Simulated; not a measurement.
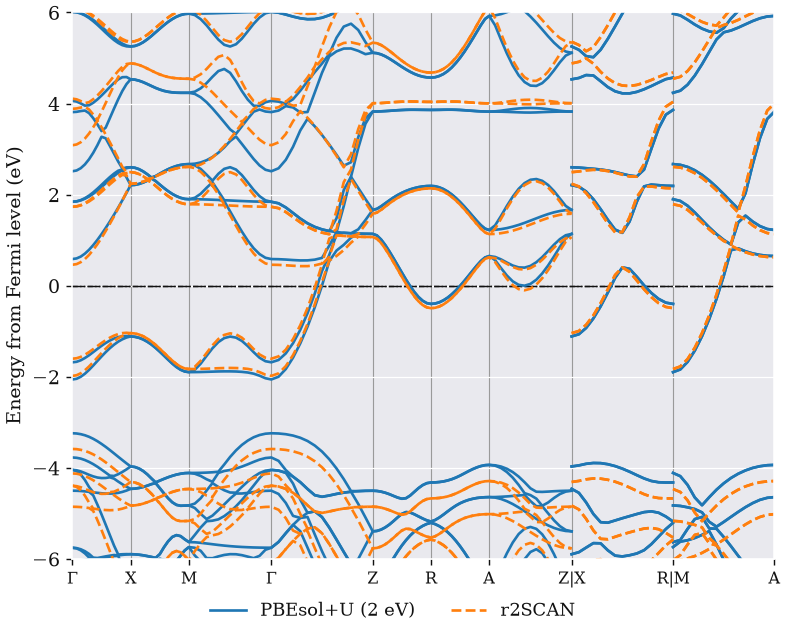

Band structures of TaO2, space group P4_2/mnm (No. 136), 6 atoms in the cell (a = 5.007 Å, c = 2.876 Å (tetragonal axes)), by two methods on the same cell. Each is counted from its own Fermi level.

### How do the methods compare?

Both give a metal. Levels within 1 eV of the Fermi level in either run differ by 0.08 eV on average and by 0.15 eV at most (between Γ and Z). Filled levels 1 to 5 eV under it lie 0.27 eV deeper on average in r2SCAN than in PBEsol+U (2 eV).

Settings. PBEsol+U (2 eV): Ta d U = 2 eV, built-in PAW, no spin polarisation, no spin-orbit coupling, 6×6×9 k mesh, 420 eV cutoff, Fermi-Dirac smearing of 0.05 eV. r2SCAN: built-in PAW, no spin polarisation, no spin-orbit coupling, 6×6×9 k mesh, 500 eV cutoff, Fermi-Dirac smearing of 0.05 eV.

Bands are joined in order of energy. The cell is at −7 GPa in PBEsol+U (2 eV) and −7 GPa in r2SCAN. Spin-orbit coupling is left out, which matters for Ta. The PAW data sets were made with another functional. The k mesh is thin for a metal, so its Fermi level is uncertain. The cell comes from a database of computed structures, and whether it is the stable form of this composition wasn't checked. PBEsol+U (2 eV): u without spin polarisation on a metal has little footing.

Wall times with 6 atoms in the input: PBEsol+U band structure, 11 s on 2 threads of Arm Neoverse V1; r2SCAN band structure, 36 s on 2 threads of Arm Neoverse N1. Launch command: `dft run input.yaml --threads 2 --pin off --max-ram 5632MiB --backend cpu --events-out ev --progress --plain --runs-dir out`. Each time covers all that its run computed. The hosts were shared, so the times are rough. The program was a development build.
